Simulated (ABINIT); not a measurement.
# CuO (P-1) in ABINIT: reference runs

How does CuO come out in PBEsol? The cell is run as given and disturbed.

Program: ABINIT 10.8.3 (patched build). These are calculated values, not measurements. Logs are shortened: lines on timing, memory, paths and dates and some standing lists are left out, and cuts for length are marked. The log counts tension as positive stress, the text compression.

### Step 1. The crystal as given

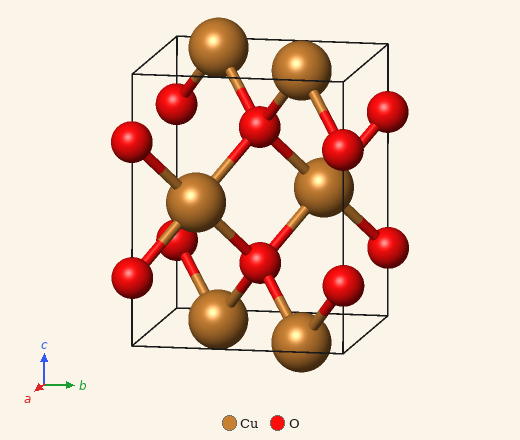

The structure, seen slightly off an axis (copper orange, oxygen red).

The cell comes from a database or a generator and needn't be the stable form of this composition.

### Step 2. Single point, PBEsol

File run.abi:

```
# Pseudopotentials
pp_dirpath "./"
pseudos "Cu.GGA_PBE-JTH.xml, O.GGA_PBE-JTH.xml"

# Structure
acell 2.8795009639 2.8795445824 5.1763974908 Angstrom
rprim
     1.0000000000     0.0000000000     0.0000000000
     0.0135690756     0.9999079359     0.0000000000
     0.0033798383     0.0033314483     0.9999887390
ntypat 2
znucl 29 8
natom 4
typat 1 1 2 2
xred
     0.0000000000     0.5000000000     0.0000000000
     0.5000000000     0.0000000000     0.5000000000
     0.9984239700     0.0016717800     0.7498871000
     0.0015760300     0.9983282200     0.2501129000
chkprim 0
chksymtnons 0
tolsym 1.0e-6

# Plane-wave basis
ecut 26.0
pawecutdg 48.0
pawxcdev 0

# k points
kptopt 1
ngkpt 9 9 5
nshiftk 1
shiftk 0.0 0.0 0.0

# Exchange and correlation
ixc -116133

# Bands and occupations
nband 30
occopt 3
tsmear 0.05 eV

# SCF cycle
nstep 100
tolvrs 1.0e-9

# Output
iomode 3
prtwf 0
prtden 0
prteig 0
prtebands 0
```

Potentials or basis: JTH PAW PBE v2.0.

On the command line:

```console
abinit run.abi > log 2>&1
```

run.abo:

```text
.Version 10.8.3 of ABINIT
 Symmetries : space group P-1 (#  2); Bravais aP (primitive triclinic)
================================================================================
 Values of the parameters that define the memory need of the present run
     intxc =       0    ionmov =       0      iscf =      17    lmnmax =      18
     lnmax =       6     mgfft =      48  mpssoang =       3    mqgrid =    3051
     natom =       4  nloc_mem =       2    nspden =       1   nspinor =       1
    nsppol =       1      nsym =       2    n1xccc =       1    ntypat =       2
    occopt =       3   xclevel =       2
       mpw =        1856          nfft =       34992          nkpt =         203
 PAW method is used; the additional fine FFT grid is defined by:
   mgfftf=        64    nfftf =     82944
================================================================================
================================================================================

--------------------------------------------------------------------------------
------------- Echo of variables that govern the present computation ------------
--------------------------------------------------------------------------------
 -outvars: echo values of preprocessed input variables --------
            acell      5.4414682011E+00  5.4415506281E+00  9.7819735764E+00 Bohr
              amu      6.35460000E+01  1.59994000E+01
          chkprim           0
      chksymtnons           0
             ecut      2.60000000E+01 Hartree
                       outvar_i_n : Printing only first  50 k-points.
              ixc     -116133
                       outvar_i_n : Printing only first  50 k-points.
         kptrlatt        9    0    0      0    9    0      0    0    5
          kptrlen      4.89098679E+01
            natom           4
            nband          30
            ngfft          27      27      48
          ngfftdg          36      36      64
             nkpt         203
            nstep         100
             nsym           2
           ntypat           2
                       prtocc : prtvol=0, do not print more k-points.
           occopt           3
        pawecutdg      4.80000000E+01 Hartree
         pawxcdev           0
           prtden           0
        prtebands           0
           prteig           0
            prtwf           0
            rprim      1.0000000000E+00  0.0000000000E+00  0.0000000000E+00
                       1.3569075600E-02  9.9990793590E-01  0.0000000000E+00
                       3.3798383000E-03  3.3314483000E-03  9.9998873900E-01
          spgroup           2
           tolsym      1.00000000E-06
           tolvrs      1.00000000E-09
           tsmear      1.83746611E-03 Hartree
            typat      1  1  2  2
           useylm           1
                       outvars : Printing only first  50 k-points.
           xangst      1.9536379066E-02  1.4396397399E+00  0.0000000000E+00
                       1.4484981752E+00  8.6224503104E-03  2.5881695997E+00
                       2.8881476697E+00  1.7745250365E-02  3.8816699908E+00
                       4.7921438834E-02  2.8787791300E+00  1.2946692085E+00
            xcart      3.6918405927E-02  2.7205248283E+00  0.0000000000E+00
                       2.7372648450E+00  1.6294069621E-02  4.8909317108E+00
                       5.4578081069E+00  3.3533663225E-02  7.3352931939E+00
                       9.0558394955E-02  5.4401041326E+00  2.4465702278E+00
             xred     -8.5162826664E-19  5.0000000000E-01  0.0000000000E+00
                       5.0000000000E-01 -3.6762486108E-20  5.0000000000E-01
                       9.9842397000E-01  1.6717800000E-03  7.4988710000E-01
                       1.5760300000E-03  9.9832822000E-01  2.5011290000E-01
            znucl       29.00000    8.00000

================================================================================

 chkinp: Checking input parameters for consistency.

================================================================================
== DATASET  1 ==================================================================

--- !DatasetInfo
iteration_state: {dtset: 1, }
dimensions: {natom: 4, nkpt: 203, mband: 30, nsppol: 1, nspinor: 1, nspden: 1, mpw: 1856, }
cutoff_energies: {ecut:  26.0, pawecutdg:  48.0, }
electrons: {nelect:   5.00000000E+01, charge:   0.00000000E+00, occopt:   3.00000000E+00, tsmear:   1.83746611E-03, }
meta: {optdriver: 0, ionmov: 0, optcell: 0, iscf: 17, paral_kgb: 0, }
...

 Real(R)+Recip(G) space primitive vectors, cartesian coordinates (Bohr,Bohr^-1):
 R(1)=  5.4414682  0.0000000  0.0000000  G(1)=  0.1837739 -0.0024939 -0.0006128
 R(2)=  0.0738368  5.4410497  0.0000000  G(2)=  0.0000000  0.1837881 -0.0006123
 R(3)=  0.0330615  0.0325881  9.7818634  G(3)=  0.0000000  0.0000000  0.1022300
 Unit cell volume ucvol=  2.8961455E+02 bohr^3
 Angles (23,13,12)=  8.98065116E+01  8.98063492E+01  8.92225254E+01 degrees

 Coarse grid specifications (used for wave-functions):

 getcut: wavevector=  0.0000  0.0000  0.0000  ngfft=  27  27  48
         ecut(hartree)=     26.000   => boxcut(ratio)=   2.08181

 Fine grid specifications (used for densities):

 getcut: wavevector=  0.0000  0.0000  0.0000  ngfft=  36  36  64
         ecut(hartree)=     48.000   => boxcut(ratio)=   2.09784

--- Pseudopotential description ------------------------------------------------
- pspini: atom type   1  psp file is ./Cu.GGA_PBE-JTH.xml
 Pseudopotential format is: paw10
 basis_size (lnmax)=  6 (lmn_size= 18), orbitals=   0   0   1   1   2   2
[... 52 lines left out ...]

--- !ResultsGS
iteration_state: {dtset: 1, }
comment   : Summary of ground state results
lattice_vectors:
- [  5.4414682,   0.0000000,   0.0000000, ]
- [  0.0738368,   5.4410497,   0.0000000, ]
- [  0.0330615,   0.0325881,   9.7818634, ]
lattice_lengths: [   5.44147,    5.44155,    9.78197, ]
lattice_angles: [ 89.807,  89.806,  89.223, ] # degrees, (23, 13, 12)
lattice_volume:   2.8961455E+02
convergence: {deltae:  1.108E-11, res2:  6.568E-10, residm:  1.503E-04, diffor: null, }
etotal    :  -4.27827508E+02
entropy   :   0.00000000E+00
fermie    :   1.86421397E-01
cartesian_stress_tensor: # hartree/bohr^3
- [  1.84941559E-05,   2.63907125E-06,   3.71693994E-07, ]
- [  2.63907125E-06,   2.00240225E-05,  -6.06920827E-08, ]
- [  3.71693994E-07,  -6.06920827E-08,   1.40669972E-04, ]
pressure_GPa:  -1.7573E+00
xred      :
- [ -8.5163E-19,   5.0000E-01,   0.0000E+00, Cu]
- [  5.0000E-01,  -3.6762E-20,   5.0000E-01, Cu]
- [  9.9842E-01,   1.6718E-03,   7.4989E-01,  O]
- [  1.5760E-03,   9.9833E-01,   2.5011E-01,  O]
cartesian_forces: # hartree/bohr
- [ -0.00000000E+00,  -0.00000000E+00,  -0.00000000E+00, ]
- [ -0.00000000E+00,  -0.00000000E+00,  -0.00000000E+00, ]
- [  1.00661120E-04,  -1.24998836E-04,   1.86065442E-04, ]
- [ -1.00661120E-04,   1.24998836E-04,  -1.86065442E-04, ]
force_length_stats: {min:   0.00000000E+00, max:   2.45718780E-04, mean:   1.22859390E-04, }
...

 Integrated electronic density in atomic spheres:
 ------------------------------------------------
 Atom  Sphere_radius  Integrated_density
    1        2.00090         17.33140821
    2        2.00090         17.33205462
    3        1.41465          4.49944546
    4        1.41465          4.49944546

================================================================================

 ----iterations are completed or convergence reached----

 Mean square residual over all n,k,spin=   96.145E-09; max=  15.025E-05
 reduced coordinates (array xred) for    4 atoms
      -0.000000000000      0.500000000000      0.000000000000
       0.500000000000     -0.000000000000      0.500000000000
       0.998423970000      0.001671780000      0.749887100000
       0.001576030000      0.998328220000      0.250112900000
 rms dE/dt=  8.2285E-04; max dE/dt=  1.8193E-03; dE/dt below (all hartree)
    1       0.000000000000      0.000000000000      0.000000000000
    2       0.000000000000      0.000000000000      0.000000000000
    3      -0.000547744285      0.000672692377     -0.001819321272
    4       0.000547744285     -0.000672692377      0.001819321272

 cartesian coordinates (angstrom) at end:
    1      0.01953637906608     1.43963973985981     0.00000000000000
    2      1.44849817519771     0.00862245031042     2.58816959969393
    3      2.88814766969389     0.01774525036496     3.88166999084528
    4      0.04792143883369     2.87877912997550     1.29466920854258

 cartesian forces (hartree/bohr) at end:
    1     -0.00000000000000    -0.00000000000000    -0.00000000000000
    2     -0.00000000000000    -0.00000000000000    -0.00000000000000
    3      0.00010066112035    -0.00012499883595     0.00018606544240
    4     -0.00010066112035     0.00012499883595    -0.00018606544240
 frms,max,avg= 1.0031427E-04 1.8606544E-04   0.000E+00  0.000E+00  0.000E+00 h/b

 cartesian forces (eV/Angstrom) at end:
    1     -0.00000000000000    -0.00000000000000    -0.00000000000000
    2     -0.00000000000000    -0.00000000000000    -0.00000000000000
    3      0.00517620292623    -0.00642769858125     0.00956786974039
    4     -0.00517620292623     0.00642769858125    -0.00956786974039
 frms,max,avg= 5.1583673E-03 9.5678697E-03   0.000E+00  0.000E+00  0.000E+00 e/A
 length scales=  5.441468201058  5.441550628077  9.781973576448 bohr
              =  2.879500963900  2.879544582400  5.176397490800 angstroms
 Fermi (or HOMO) energy (hartree) =   0.18642   Average Vxc (hartree)=  -0.41581
 Eigenvalues (hartree) for nkpt= 203  k points:
 kpt#   1, nband= 30, wtk=  0.00247, kpt=  0.0000  0.0000  0.0000 (reduced coord)
  -3.94756   -3.94742   -2.39091   -2.39075   -2.38951   -2.38923   -2.37875   -2.37865
  -0.54771   -0.49871   -0.12466   -0.01876   -0.01773    0.04363    0.05819    0.05835
   0.06000    0.07136    0.08429    0.09644    0.09683    0.09841    0.10154    0.11227
   0.21142    0.21265    0.23897    0.40849    0.45448    0.68129
      occupation numbers for kpt#   1
   2.00000    2.00000    2.00000    2.00000    2.00000    2.00000    2.00000    2.00000
   2.00000    2.00000    2.00000    2.00000    2.00000    2.00000    2.00000    2.00000
   2.00000    2.00000    2.00000    2.00000    2.00000    2.00000    2.00000    2.00000
   0.00000    0.00000    0.00000    0.00000    0.00000    0.00000
 prteigrs : prtvol=0 or 1, do not print more k-points.

--- !EnergyTerms
iteration_state     : {dtset: 1, }
comment             : Components of total free energy in Hartree
kinetic             :  3.68020943019229E+01
hartree             :  1.09639764207904E+02
xc                  : -1.11821188959172E+01
Ewald energy        : -2.40917464926051E+02
psp_core            :  1.44341764542734E+01
local_psp           : -2.74714334979533E+02
PAW spherical_terms : -6.18889205020848E+01
internal            : -4.27826804339486E+02
'-kT*entropy'       : -7.05601205161378E-04
total_energy        : -4.27827509940691E+02
total_energy_eV     : -1.16417796196524E+04
...

--- !EnergyTermsDC
iteration_state     : {dtset: 1, }
comment             : '"Double-counting" decomposition of free energy'
band_energy         : -4.47763082188361E+01
Ewald energy        : -2.40917464926051E+02
psp_core            :  1.44341764542734E+01
xc_dc               : -1.06267910484410E+02
PAW spherical_terms : -5.02992951305271E+01
internal            : -4.27826802305550E+02
'-kT*entropy'       : -7.05601205161378E-04
total_energy_dc     : -4.27827507906755E+02
total_energy_dc_eV  : -1.16417795643062E+04
...

--- !EnergyTermsWithPAWCore
iteration_state     : {dtset: 1, }
comment             : 'Components of total free energy, including PAW core contributions'
Total energy        : -3.45726763547138E+03
Total energy DC     : -3.45726763343744E+03
Total energy (eV)   : -9.40770449845410E+04
Total energy DC (eV): -9.40770449291948E+04
...

 Cartesian components of stress tensor (hartree/bohr^3)
  sigma(1 1)=  1.84941559E-05  sigma(3 2)= -6.06920827E-08
  sigma(2 2)=  2.00240225E-05  sigma(3 1)=  3.71693994E-07
  sigma(3 3)=  1.40669972E-04  sigma(2 1)=  2.63907125E-06

-Cartesian components of stress tensor (GPa)         [Pressure= -1.7573E+00 GPa]
- sigma(1 1)=  5.44116852E-01  sigma(3 2)= -1.78562272E-03
- sigma(2 2)=  5.89127082E-01  sigma(3 1)=  1.09356148E-02
- sigma(3 3)=  4.13865345E+00  sigma(2 1)=  7.76441569E-02

== END DATASET(S) ==============================================================
================================================================================

 -outvars: echo values of variables after computation  --------
            acell      5.4414682011E+00  5.4415506281E+00  9.7819735764E+00 Bohr
           etotal     -4.2782750791E+02
            fcart     -0.0000000000E+00 -0.0000000000E+00 -0.0000000000E+00
                      -0.0000000000E+00 -0.0000000000E+00 -0.0000000000E+00
                       1.0066112035E-04 -1.2499883595E-04  1.8606544240E-04
                      -1.0066112035E-04  1.2499883595E-04 -1.8606544240E-04
            rprim      1.0000000000E+00  0.0000000000E+00  0.0000000000E+00
                       1.3569075600E-02  9.9990793590E-01  0.0000000000E+00
                       3.3798383000E-03  3.3314483000E-03  9.9998873900E-01
           strten      1.8494155882E-05  2.0024022521E-05  1.4066997161E-04
                      -6.0692082664E-08  3.7169399351E-07  2.6390712519E-06
           xangst      1.9536379066E-02  1.4396397399E+00  0.0000000000E+00
                       1.4484981752E+00  8.6224503104E-03  2.5881695997E+00
                       2.8881476697E+00  1.7745250365E-02  3.8816699908E+00
                       4.7921438834E-02  2.8787791300E+00  1.2946692085E+00
             xred     -8.5162826664E-19  5.0000000000E-01  0.0000000000E+00
                       5.0000000000E-01 -3.6762486108E-20  5.0000000000E-01
                       9.9842397000E-01  1.6717800000E-03  7.4988710000E-01
                       1.5760300000E-03  9.9832822000E-01  2.5011290000E-01
 Calculation completed.
```

Wall time 5 min (1 thread of AMD EPYC 9R45 (Zen 5), shared host); peak memory 0.38 GiB.

Results:

```yaml
Free_energy: -11641.7796 eV
Pressure: -1.8 GPa
Largest_force: 0.013 eV/Å
Band_gap_on_the_k_mesh: none (metal or under the smearing width)
Valence_electrons_inside_the_program's_atomic_spheres: Cu 17.33; O 4.50
```

Forces in eV/Å, atoms in the order of the input:
```
Cu   0.000  0.000  0.000
Cu   0.000  0.000  0.000
O    0.005 -0.006  0.010
O   -0.005  0.006 -0.010
```

Stress tensor (GPa, compression positive):
```
-0.54 -0.08 -0.01
-0.08 -0.59  0.00
-0.01  0.00 -4.14
```

Levels at points of the mesh, in eV from the Fermi level:
| k point | band 21 | band 22 | band 23 | band 24 | band 25 | band 26 | band 27 | band 28 | band 29 | band 30 |
| --- | --- | --- | --- | --- | --- | --- | --- | --- | --- | --- |
| (0.00, 0.00, 0.00) | -2.44 | -2.39 | -2.31 | -2.02 | 0.68 | 0.71 | 1.43 | 6.04 | 7.29 | 13.47 |

Caveat: the PAW data sets were made with another functional, which shifts forces and pressure a little; the run has no spin polarisation, which matters if the crystal is magnetic; semilocal functionals often make such compounds metallic where correlation or magnetic order opens a gap, which also shifts bond lengths.

(Part 1 of 2 ends here.)
